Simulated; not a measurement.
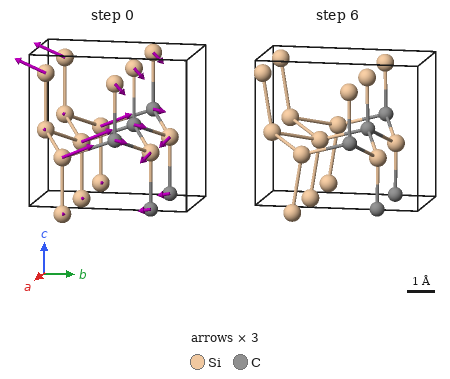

The structure of solid Si3C (set up in Pmn2_1) before (left) and after (right) a relaxation, at one scale. The purple arrows give the displacements (the part carried along by the change of the cell is left out), 3 times their true length.

Style: ball-and-stick. Shown: the cell of the calculation, reduced to other axes, repeated 2 × 1 × 1 with one cell outlined, slightly off an axis. Lengths and directions refer to the drawn axes.

Case: 2 of 8 Si sites taken by C, cell and atoms relaxed.

The calculation used DFT PBE, scalar-relativistic, plane waves, PAW.

The input:
```yaml
crystal:
  lattice:
    - [-1.7581805514, -3.045258044, 0.0]
    - [0.0, 0.0, -5.818868287]
    - [5.2745416544, -3.045258044, 0.0]
  atoms:
    - { symbol: Si, position: [0.0, 0.9371211786, 0.3333333333] }
    - { symbol: Si, position: [0.5, 0.9371211786, 0.8333333333] }
    - { symbol: Si, position: [0.0, 0.4371211786, 0.6666666667] }
    - { symbol: Si, position: [0.5, 0.4371211786, 0.1666666667] }
    - { symbol: C, position: [0.0, 0.5628788214, 0.3333333333] }
    - { symbol: Si, position: [0.5, 0.5628788214, 0.8333333333] }
    - { symbol: Si, position: [0.0, 0.0628788214, 0.6666666667] }
    - { symbol: C, position: [0.5, 0.0628788214, 0.1666666667] }
basis:
  ecutwfc: 420
kpoints:
  mp_grid: { grid: [12, 8, 8] }
hamiltonian:
  xc: pbe
scf:
  occupations: { method: gaussian, width: 0.01 }
output:
  forces: true
  stress: true
  eigenvalues: true
relax:
  adjacent_minimum: "off"
  f_tol: 0.015
  max_steps: 60
  cell: { stress_tol: 0.15 }
```

Command:
```bash
dft run input.yaml --threads 1 --pin off --max-ram 2560MiB --backend cpu --events-out ev --progress --plain --runs-dir out
```

**What changed between the two?**

After 4 accepted moves (6 points after the start) the energy has fallen by 2.882 eV per cell of the calculation. The largest force component goes from 3.8 to 0.013 eV/Å. Pressure: 3.29 GPa at the start and −0.05 GPa at the end. The line search rejected the trial step at point 4 of the run, counted from 0. At 1 point the geometry stayed and the basis and grid were re-selected for the new cell (energy shift of 2.0 meV per cell of the calculation at most each time). The largest moves relative to the cell, 0.44 Å, are those of Si2 and Si3. Si2 goes along [0 −2 1]. By element the largest moves are Si 0.44 Å, C 0.17 Å. Cell: a 3.516 → 3.320 Å (−5.6 %), b 6.091 → 6.288 Å (+3.2 %), c 5.819 → 5.566 Å (−4.3 %). Volume −6.8 %. Among the contacts that change: Si1–Si3 3.548 → 3.068 Å, Si1–Si2 3.516 → 3.099 Å, Si2–C8 2.158 → 1.921 Å, Si1–C5 2.178 → 1.970 Å. Bond angles that change, for instance: Si7–Si2–Si7 109.1° → 92.6°, Si7–Si2–C8 109.1° → 124.8°, Si6–Si2–Si7 109.8° → 97.1°. The space group stays Pmn2_1 (No. 31).

Time and hardware: the PBE cell relaxation behind this (8 atoms in its input) took 5.2 min (wall time) on one thread of Intel Xeon Platinum 8375C (Ice Lake), with a peak memory of 0.76 GiB. The host was shared, and the program was a development build.
